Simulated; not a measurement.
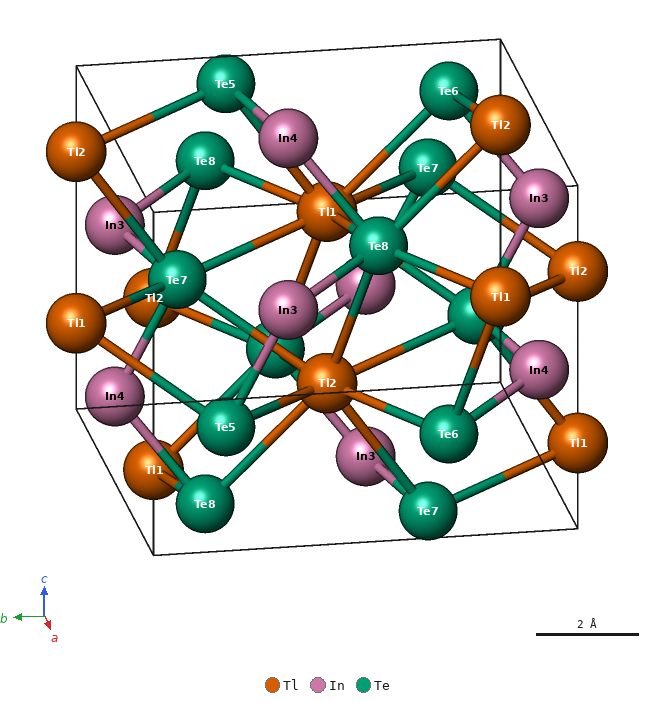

Fig. 1: The structure of the first run (ball-and-stick view of the cell 2 times as large as that of the calculation, set on its symmetry axes, seen at an oblique angle; atoms are numbered from 1 in the order of the input).

## What a change does: geometry relaxation on TlInTe2

System: TlInTe2 (I4/mcm, 8 atoms in the cell).
Method of the first run: DFT, PBE, dispersion d3bj, plane waves, PAW, no spin polarisation.

The structure derives from an entry of the Crystallography Open Database. Text and figures count atoms from 1; the logs count them from 0 in places.

**Input, the first run**
```yaml
crystal:
  lattice:
    - [-4.239, 4.239, 3.59275]
    - [4.239, -4.239, 3.59275]
    - [4.239, 4.239, -3.59275]
  atoms:
    - { symbol: Tl, position: [0.25, 0.25, 0.0] }
    - { symbol: Tl, position: [0.75, 0.75, 0.0] }
    - { symbol: In, position: [0.75, 0.25, 0.5] }
    - { symbol: In, position: [0.25, 0.75, 0.5] }
    - { symbol: Te, position: [0.68, 0.18, 0.86] }
    - { symbol: Te, position: [0.18, 0.32, 0.5] }
    - { symbol: Te, position: [0.32, 0.82, 0.14] }
    - { symbol: Te, position: [0.82, 0.68, 0.5] }
basis:
  ecutwfc: 420
kpoints:
  mp_grid: { grid: [4, 4, 4], shift: [0.5, 0.5, 0.5] }
hamiltonian:
  xc: pbe
  dispersion: d3bj
scf:
  occupations: { method: gaussian, width: 0.02 }
output:
  forces: true
  eigenvalues: true
  stress: true
relax:
  adjacent_minimum: "off"
  f_tol: 0.02
  max_steps: 70
  cell: { stress_tol: 0.1 }
```

Command:
```bash
dft run input.yaml --threads 2 --pin off --max-ram 5120MiB --backend cpu --events-out ev --progress --plain --runs-dir out
```

Hardware: 2 threads of Arm Neoverse V2, 24 GiB of memory available, shared host.

**Output, shortened to warnings, some set-up lines, iterations and results (the first run)**
```
Basis set: ecut = 420 eV, 5065 PW (Γ), exchange–correlation on 96×96×96 points (8 copies of the dense FFT grid, shifted against one another)
Symmetry: 16 space group operations
k-points: 11 of 64
Initial density: superposition of atomic densities (neutral atoms: chi_scale 0, normalization atom), corrected by the library's trained network
[...]
SCF iter   1: F=—  HF=-62009.597183 eV  |F-HF|=—  |Δ(HF+E_count)|=         —  Δρ=9.52e-4  dr2=2.04e-3  ethr=1.77e-3  ⟨swp⟩=6.5  Hψ=3060  notcnv=0  defer=7
SCF iter   2: F=—  HF=-62009.592391 eV  |F-HF|=—  |Δ(HF+E_count)|=   4.79e-3  Δρ=5.79e-4  dr2=7.01e-4  ethr=1.76e-6  ⟨swp⟩=3.0  Hψ=1725  notcnv=0  defer=59
SCF iter   3: F=—  HF=-62009.592592 eV  |F-HF|=—  |Δ(HF+E_count)|=   2.02e-4  Δρ=2.72e-4  dr2=1.64e-4  ethr=6.04e-7  ⟨swp⟩=2.0  Hψ=1115  notcnv=0  defer=59
SCF iter   4: F=—  HF=-62009.592749 eV  |F-HF|=—  |Δ(HF+E_count)|=   1.57e-4  Δρ=8.66e-5  dr2=1.40e-5  ethr=1.42e-7  ⟨swp⟩=2.0  Hψ=1124  notcnv=0  defer=59
SCF iter   5: F=—  HF=-62009.592867 eV  |F-HF|=—  |Δ(HF+E_count)|=   1.18e-4  Δρ=2.92e-5  dr2=1.54e-6  ethr=1.21e-8  ⟨swp⟩=2.0  Hψ=1124  notcnv=0  defer=59
[... 19 lines ...]
SCF iter   3: F=—  HF=-62009.625974 eV  |F-HF|=—  |Δ(HF+E_count)|=   1.16e-7  Δρ=9.23e-7  dr2=2.55e-9  ethr=1.92e-11  ⟨swp⟩=2.8  Hψ=1379  notcnv=0
SCF iter   4: F=—  HF=-62009.625974 eV  |F-HF|=—  |Δ(HF+E_count)|=   1.46e-9  Δρ=3.28e-7  dr2=4.21e-10  ethr=2.20e-12  ⟨swp⟩=2.2  Hψ=1359  notcnv=0
SCF iter   5: F=-62009.625974 eV  HF=-62009.625974 eV  |F-HF|=1.46e-11  |Δ(HF+E_count)|=  2.98e-10  Δρ=1.08e-7  dr2=3.35e-11  ethr=1.00e-12  ⟨swp⟩=4.2  Hψ=2487  notcnv=0
SCF 4 converged in 5 iterations: F = -62009.625974 eV  dr2 = 3.35e-11
relax step   4: F+E_penalty+E_count = -62009.62597415 eV  Δ(F+E_penalty+E_count) = +3.248e-4 eV  max|allowed force component| = 9.478e-3 eV/Å  Δτ_max = 0.0000 Å  P = -0.071 …
basis re-selected at this cell: Δ(F+E_penalty+E_count) = +3.248e-4 eV, ΔP = -0.000 GPa vs the last step (what re-selecting the basis moved, of the pressure what is left beyond the Pulay correction that the steps carried, after the strain that the cell walked since its last selection, with what the …
SCF converged after 5 iterations
Free energy (F): -62009.625974 eV
Harris-Foulkes:  -62009.625974 eV  (|F-HF|=1.46e-11)
Internal energy: -62009.625974 eV  (E = F + TS)
E sigma→0 (E₀):  -62009.625974 eV
Fermi energy:    8.623509 eV
--- Per-component energies (eV) ---
  E_band       = -1149.309097
  E_kinetic    = 1871.986280
  E_local      = -9436.351486  (includes V_loc(G=0)·N_el)
  E_nonlocal   = 129.768441
  E_hartree    = 4926.898886
  E_xc         = -1389.865766
  E_vxc        = -899.681960  (∫ρ·V_xc dr)
  E_paw        = -47285.440465  (= ΣΔE_a)
  E_vpaw       = -2668.827598  (= ΣTr[D̂ρ^β])
  E_aug_tail   = -0.000589  (compensation charges beyond the density's cutoff)
  E_ewald      = -10823.663125
  E_disp       = -2.958150  (pairwise vdW)
  E_smearing   = -0.000000  (= −TS)
  E_closure    = 0.000000  (closes the sum)
  Σ components = -62009.625974   (vs F -62009.625974, Δ=0.00e0)
--- Forces (eV/Å), atoms counted from 1 ---
  atom   1  Tl     0.00000000    -0.00000000     0.00000000
  atom   2  Tl     0.00000000    -0.00000000     0.00000000
  atom   3  In    -0.00000000     0.00000000     0.00000000
  atom   4  In    -0.00000000     0.00000000     0.00000000
  atom   5  Te    -0.00947791    -0.00947791     0.00000000
  atom   6  Te     0.00947791    -0.00947791    -0.00000000
  atom   7  Te     0.00947791     0.00947791     0.00000000
  atom   8  Te    -0.00947791     0.00947791    -0.00000000
  max |Σ_I F_I| component: 3.47e-18 eV/Å
--- Stress (GPa, compression-positive) ---
       -0.083206       0.000000       0.000000
        0.000000      -0.083206       0.000000
       -0.000000      -0.000000      -0.047802
  P = ⅓ Tr σ = -0.0714 GPa (-0.714 kbar)
--- Relaxed structure (3 steps of the walk, 3 accepted, 1 SCFs on fresh bases) ---
  F+E_penalty+E_count = -62009.62597415 eV   max|allowed force component| = 9.478e-3 eV/Å   (the final SCF, on the basis selected at the relaxed cell)
  cell:  # Å, volume = 256.8132 Å³
    - [-4.22562036282459, 4.22562036282459, 3.595641530765455]
[...]
```

The second run used a changed input.

**The two runs side by side**

```tsv
quantity	the first run	the second run
outcome	converged	converged
free energy per atom (eV)	−7751.2032	−7751.2024
gap on the mesh (eV)	0.39	0.58
pressure (GPa)	−0.07	−0.06
volume per atom (Å³)	32.10	32.13
largest force (eV/Å)	0.013	0.013
SCF iterations	21	20
irreducible k-points	11	13
wall time (shared host)	24 s	28 s
```

What was changed in the input?

The change (lines with − go, lines with + come):
```diff
-  mp_grid: { grid: [4, 4, 4], shift: [0.5, 0.5, 0.5] }
+  mp_grid: { grid: [4, 4, 4] }
```

The free energy of the second run is 0.8 meV per atom higher, which measures how much it depends on this numerical setting. The gap on the mesh goes from 0.39 to 0.58 eV. The volume per atom goes from 32.10 to 32.13 Å³. The SCF takes 20 iterations over all geometry steps against 21. The irreducible k-points go from 11 to 13.

**Output, shortened to warnings, some set-up lines, iterations and results (the second run)**
```
Basis set: ecut = 420 eV, 5065 PW (Γ), exchange–correlation on 96×96×96 points (8 copies of the dense FFT grid, shifted against one another)
Symmetry: 16 space group operations
k-points: 13 of 64
Initial density: superposition of atomic densities (neutral atoms: chi_scale 0, normalization atom), corrected by the library's trained network
[...]
SCF iter   1: F=—  HF=-62009.591259 eV  |F-HF|=—  |Δ(HF+E_count)|=         —  Δρ=9.40e-4  dr2=2.26e-3  ethr=1.77e-3  ⟨swp⟩=6.7  Hψ=3665  notcnv=0  defer=6
SCF iter   2: F=—  HF=-62009.586309 eV  |F-HF|=—  |Δ(HF+E_count)|=   4.95e-3  Δρ=5.72e-4  dr2=7.05e-4  ethr=1.95e-6  ⟨swp⟩=3.0  Hψ=1924  notcnv=0  defer=68
SCF iter   3: F=—  HF=-62009.586498 eV  |F-HF|=—  |Δ(HF+E_count)|=   1.90e-4  Δρ=2.67e-4  dr2=1.65e-4  ethr=6.08e-7  ⟨swp⟩=2.0  Hψ=1317  notcnv=0  defer=68
SCF iter   4: F=—  HF=-62009.586650 eV  |F-HF|=—  |Δ(HF+E_count)|=   1.51e-4  Δρ=7.85e-5  dr2=1.15e-5  ethr=1.42e-7  ⟨swp⟩=2.0  Hψ=1328  notcnv=0  defer=68
SCF iter   5: F=—  HF=-62009.586762 eV  |F-HF|=—  |Δ(HF+E_count)|=   1.12e-4  Δρ=2.71e-5  dr2=1.31e-6  ethr=9.94e-9  ⟨swp⟩=2.8  Hψ=1551  notcnv=0  defer=68
[... 18 lines ...]
SCF iter   3: F=—  HF=-62009.619402 eV  |F-HF|=—  |Δ(HF+E_count)|=   2.57e-7  Δρ=2.12e-6  dr2=1.57e-8  ethr=2.94e-10  ⟨swp⟩=2.0  Hψ=1228  notcnv=0
SCF iter   4: F=—  HF=-62009.619402 eV  |F-HF|=—  |Δ(HF+E_count)|=   5.34e-9  Δρ=7.48e-7  dr2=1.67e-9  ethr=1.35e-11  ⟨swp⟩=2.1  Hψ=1459  notcnv=0
SCF iter   5: F=-62009.619402 eV  HF=-62009.619402 eV  |F-HF|=1.46e-11  |Δ(HF+E_count)|=  7.42e-10  Δρ=1.41e-7  dr2=6.62e-11  ethr=1.00e-12  ⟨swp⟩=5.6  Hψ=3344  notcnv=0
SCF 4 converged in 5 iterations: F = -62009.619402 eV  dr2 = 6.62e-11
relax step   4: F+E_penalty+E_count = -62009.61940170 eV  Δ(F+E_penalty+E_count) = +2.485e-4 eV  max|allowed force component| = 9.276e-3 eV/Å  Δτ_max = 0.0000 Å  P = -0.065 …
basis re-selected at this cell: Δ(F+E_penalty+E_count) = +2.485e-4 eV, ΔP = -0.000 GPa vs the last step (what re-selecting the basis moved, of the pressure what is left beyond the Pulay correction that the steps carried, after the strain that the cell walked since its last selection, with what the …
SCF converged after 5 iterations
Free energy (F): -62009.619402 eV
Harris-Foulkes:  -62009.619402 eV  (|F-HF|=1.46e-11)
Internal energy: -62009.619402 eV  (E = F + TS)
E sigma→0 (E₀):  -62009.619402 eV
Fermi energy:    8.857656 eV
--- Per-component energies (eV) ---
  E_band       = -1150.392739
  E_kinetic    = 1871.986162
  E_local      = -9443.324181  (includes V_loc(G=0)·N_el)
  E_nonlocal   = 129.769148
  E_hartree    = 4929.829208
  E_xc         = -1389.868787
  E_vxc        = -899.681127  (∫ρ·V_xc dr)
  E_paw        = -47285.422339  (= ΣΔE_a)
  E_vpaw       = -2668.800603  (= ΣTr[D̂ρ^β])
  E_aug_tail   = -0.000597  (compensation charges beyond the density's cutoff)
  E_ewald      = -10819.632320
  E_disp       = -2.955695  (pairwise vdW)
  E_smearing   = -0.000000  (= −TS)
  E_closure    = 0.000000  (closes the sum)
  Σ components = -62009.619402   (vs F -62009.619402, Δ=0.00e0)
--- Forces (eV/Å), atoms counted from 1 ---
  atom   1  Tl     0.00000000     0.00000000     0.00000000
  atom   2  Tl    -0.00000000    -0.00000000     0.00000000
  atom   3  In     0.00000000     0.00000000     0.00000000
  atom   4  In    -0.00000000     0.00000000     0.00000000
  atom   5  Te    -0.00927581    -0.00927581     0.00000000
  atom   6  Te     0.00927581    -0.00927581     0.00000000
  atom   7  Te     0.00927581     0.00927581     0.00000000
  atom   8  Te    -0.00927581     0.00927581     0.00000000
  max |Σ_I F_I| component: 5.20e-18 eV/Å
--- Stress (GPa, compression-positive) ---
       -0.073417       0.000000       0.000000
        0.000000      -0.073417      -0.000000
        0.000000       0.000000      -0.047376
  P = ⅓ Tr σ = -0.0647 GPa (-0.647 kbar)
--- Relaxed structure (3 steps of the walk, 3 accepted, 1 SCFs on fresh bases) ---
  F+E_penalty+E_count = -62009.61940170 eV   max|allowed force component| = 9.276e-3 eV/Å   (the final SCF, on the basis selected at the relaxed cell)
  cell:  # Å, volume = 257.0272 Å³
    - [-4.228487283558459, 4.228487283558459, 3.5937602557821484]
[...]
```

For both runs: Spin–orbit coupling is left out, which matters for Tl.
